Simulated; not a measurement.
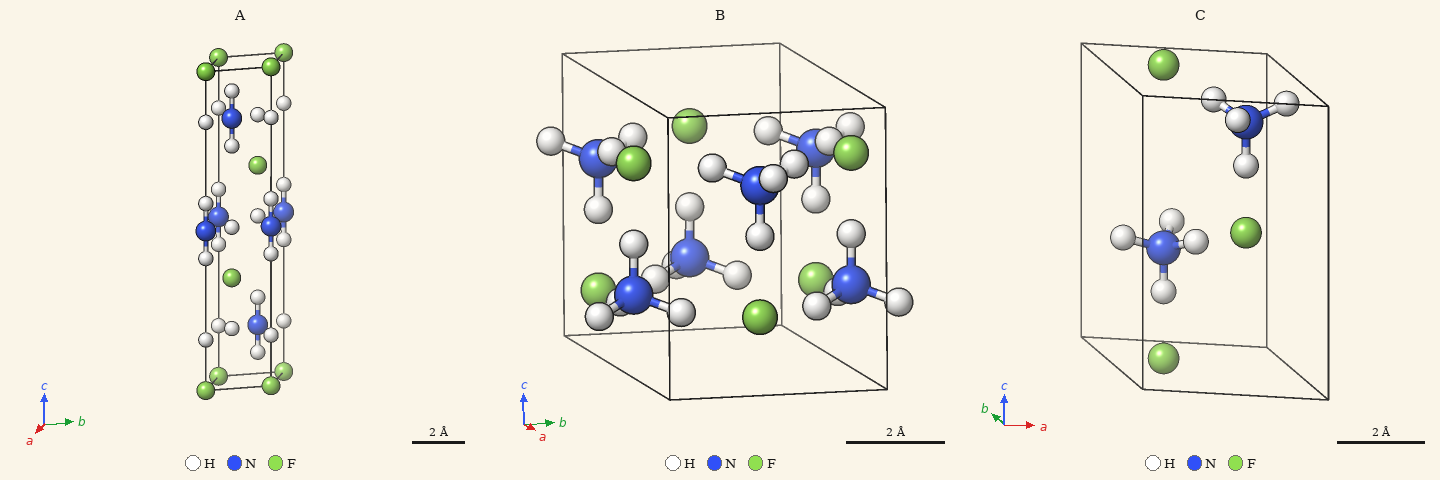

Three structures of H4NF, each relaxed to rest (conventional cells in solid outline, small ones repeated, each panel with its own scale). Method: DFT, PBEsol, plane waves, PAW, without spin polarisation.

### Name the structure in each panel.

A: 18 atoms a cell on a rhombohedral (trigonal R) lattice, R-3m; B: 24 atoms a cell on a base-centred monoclinic lattice, C2/m; C: 12 atoms a cell on a primitive hexagonal lattice, P6_3mc.

### Rank them by energy, lowest first.

C, then B (+22 meV/atom) and A (+947 meV/atom), energies at zero smearing.

### Collect the results in a table.

| panel | structure | E − E(lowest) (meV/atom) | volume (Å³/atom) | gap (eV) |
| --- | --- | --- | --- | --- |
| C | P6_3mc | 0 | 10.0 | 6.19 |
| B | C2/m | 22 | 8.9 | 6.14 |
| A | R-3m | 947 | 4.5 | 1.18 |

Some of these may be structure types tried for this composition rather than known phases, and the most stable form need not be among them. Gaps are taken on the k-mesh or band path of each run.

Timing: 3 timed runs behind this (PBEsol relaxation; inputs of 6 to 12 atoms) took 15 s to 6.2 min of wall time each, on 2 threads of AMD EPYC 7R13 (Zen 3), plus one NVIDIA H100 GPU for 2 of the runs. The hosts were shared, and the program was a development build.
